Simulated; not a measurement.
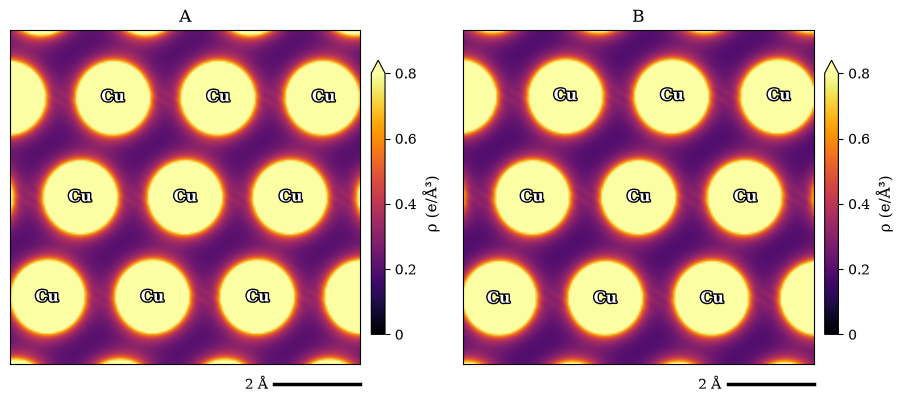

Cu. The valence pseudo-density of two cells that differ in size, on the (011̄) plane of each (indices in the axes of the calculation cell), at one length scale and on one colour scale: B has 11.7 Å³ an atom and A 11.2.

Computed with an electronic-structure code, Kohn-Sham DFT of a periodic cell, r2SCAN, built-in PAW.

In a PAW calculation such maps are meaningful between the atoms, not at the nuclei.

The larger cell:

```
Cu
1.0
    -1.45235    1.45235    1.38519
     1.45235   -1.45235    1.38519
     1.45235    1.45235   -1.38519
Cu
1
Direct
  0.00000 0.00000 0.00000
```

The smaller cell: a = 2.445 Å, b = 2.445 Å, c = 2.445 Å, α = 108.22°, β = 108.22°, γ = 112.01°.

**What changes from the larger cell to the smaller?**

From the larger cell to the smaller, the shortest Cu–Cu contact goes from 2.48 to 2.44 Å, and the density at its midpoint from 0.29 to 0.31 e/Å³; the pressure goes from −2.7 to 3.8 GPa.

Run times: of two timed runs behind this (r2SCAN single point), the shorter needed 4.8 s of wall time and the longer 5 s, on 2 threads of AMD EPYC 7R43 (Zen 3). The hosts were shared with other jobs. The program was a development build.
